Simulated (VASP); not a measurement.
Geometry relaxation, with input and output: MgNiGe (part 5 of 5)

Continued. System: MgNiGe (12 atoms in the cell). Method: Kohn-Sham DFT of a periodic cell, PBEsol, VASP PAW PBE potentials, recommended, no spin polarisation (VASP 6.6.1); cutoff 600 eV, 6×10×6 k-mesh, methfessel-paxton of 0.1 eV. The structure derives from an entry of the Crystallography Open Database.

Geometry of the input (Å; fractional positions):
```
6.4742  0.0000  0.0000
0.0000  4.0716  0.0000
0.0000  0.0000  6.9426
Mg 0.0019  0.2500  0.6876
Mg 0.4981  0.7500  0.1876
Mg 0.5019  0.2500  0.8124
Mg 0.9981  0.7500  0.3124
Ni 0.3461  0.2500  0.4459
Ni 0.1540  0.7500  0.9459
Ni 0.8461  0.2500  0.0541
Ni 0.6540  0.7500  0.5541
Ge 0.2104  0.2500  0.1186
Ge 0.2896  0.7500  0.6186
Ge 0.7104  0.2500  0.3814
Ge 0.7896  0.7500  0.8814
```

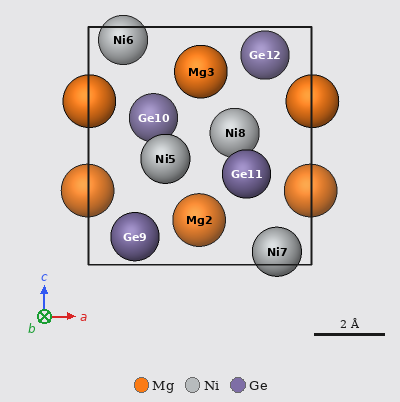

*The geometry at step 15 of the log (spheres-only view of the cell of the calculation, along the b axis; atoms are numbered from 1 in the order of the input).*

## Trajectory as extended XYZ, continued
```
12
Lattice="6.4225 -0.0000 0.0000 -0.0000 4.0525 0.0000 0.0000 0.0000 6.8442" Properties=species:S:1:pos:R:3:forces:R:3 step=14 energy=-56.09289
Mg    0.0249    1.0131    4.7082    0.0073   0.0000   0.0039
Mg    3.1864    3.0394    1.2860   -0.0073   0.0000   0.0039
Mg    3.2362    1.0131    5.5582    0.0073   0.0000  -0.0039
Mg    6.3976    3.0394    2.1361   -0.0073   0.0000  -0.0039
Ni    2.2140    1.0131    3.0489    0.0023   0.0000  -0.0126
Ni    0.9972    3.0394    6.4711   -0.0023   0.0000  -0.0126
Ni    5.4253    1.0131    0.3732    0.0023   0.0000   0.0126
Ni    4.2085    3.0394    3.7953   -0.0023   0.0000   0.0126
Ge    1.3386    1.0131    0.8081    0.0089   0.0000   0.0097
Ge    1.8727    3.0394    4.2302   -0.0089   0.0000   0.0097
Ge    4.5498    1.0131    2.6140    0.0089   0.0000  -0.0097
Ge    5.0839    3.0394    6.0362   -0.0089   0.0000  -0.0097
12
Lattice="6.4227 -0.0000 0.0000 -0.0000 4.0526 0.0000 0.0000 0.0000 6.8451" Properties=species:S:1:pos:R:3:forces:R:3 step=15 energy=-56.09293
Mg    0.0249    1.0131    4.7088    0.0067   0.0000   0.0041
Mg    3.1865    3.0394    1.2863   -0.0067   0.0000   0.0041
Mg    3.2362    1.0131    5.5588    0.0067   0.0000  -0.0041
Mg    6.3978    3.0394    2.1363   -0.0067   0.0000  -0.0041
Ni    2.2142    1.0131    3.0490    0.0029   0.0000  -0.0089
Ni    0.9971    3.0394    6.4716   -0.0029   0.0000  -0.0089
Ni    5.4256    1.0131    0.3735    0.0029   0.0000   0.0089
Ni    4.2084    3.0394    3.7960   -0.0029   0.0000   0.0089
Ge    1.3390    1.0131    0.8085    0.0051   0.0000   0.0056
Ge    1.8724    3.0394    4.2310   -0.0051   0.0000   0.0056
Ge    4.5503    1.0131    2.6140    0.0051   0.0000  -0.0056
Ge    5.0837    3.0394    6.0366   -0.0051   0.0000  -0.0056
12
Lattice="6.4230 -0.0000 0.0000 -0.0000 4.0526 0.0000 0.0000 0.0000 6.8467" Properties=species:S:1:pos:R:3:forces:R:3 step=16 energy=-56.09294
Mg    0.0248    1.0132    4.7100    0.0055   0.0000   0.0047
Mg    3.1867    3.0395    1.2867   -0.0055   0.0000   0.0047
Mg    3.2363    1.0132    5.5601    0.0055   0.0000  -0.0047
Mg    6.3982    3.0395    2.1367   -0.0055   0.0000  -0.0047
Ni    2.2147    1.0132    3.0492    0.0041   0.0000  -0.0017
Ni    0.9968    3.0395    6.4725   -0.0041   0.0000  -0.0017
Ni    5.4262    1.0132    0.3742    0.0041   0.0000   0.0017
Ni    4.2083    3.0395    3.7976   -0.0041   0.0000   0.0017
Ge    1.3398    1.0132    0.8094   -0.0022   0.0000  -0.0025
Ge    1.8717    3.0395    4.2327    0.0022   0.0000  -0.0025
Ge    4.5513    1.0132    2.6140   -0.0022   0.0000   0.0025
Ge    5.0832    3.0395    6.0374    0.0022   0.0000   0.0025
```

## Results in brief

| quantity | value |
| --- | --- |
| outcome | converged |
| space group (tolerance 0.01 Å) | Pnma (62) |
| electrons treated | 104 |
| free energy | −56.0929 eV |
| gap on the k-point mesh | none (metallic) |
| pressure | −0.05 GPa |
| final volume | 178.22 Å³ |
| largest force (length of the vector) at the end | 0.007 eV/Å |
| final cell | a = 6.423 Å, b = 4.053 Å, c = 6.847 Å, α = 90.00°, β = 90.00°, γ = 90.00° |
| wall time | 60 min (CPU time 4 h) |
| peak memory | 1.1 GiB |

## Remarks

The run has no spin polarisation, so a magnetic state may lie lower.

Hardware used: 4 MPI ranks of Intel Xeon Platinum 8488C (Sapphire Rapids). The host was shared with other jobs.
